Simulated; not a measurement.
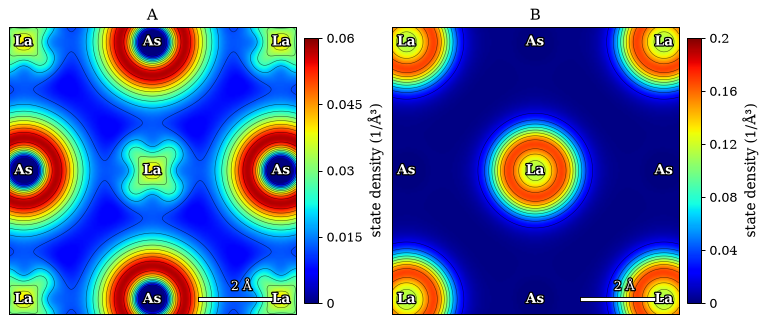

LaAs: densities of the states in two energy windows, on the (010) plane of the conventional cell.

Space group Fm-3m.

The calculation used an electronic-structure code, DFT PBE, scalar-relativistic, plane waves, PAW.

Core electrons are frozen (PAW), so the fields are smoothed inside the atomic spheres.

### The windows, about the Fermi level, are −16.2 to −15.5 eV and −1.2 to 0.0 eV. Which panel shows which?

Panel A: −1.2 to 0.0 eV, the filled states just under the Fermi level, mainly As 4p (65 %) and La 5d (30 %).
Panel B: −16.2 to −15.5 eV, a separate group of bands (semicore or deep states), mainly La 5p (95 %).
The characters are Löwdin shares on a minimal set of atomic orbitals.

Cost of the run: 6.9 s on 1 thread of Arm Neoverse N1, on a shared host, peak memory 0.37 GiB.
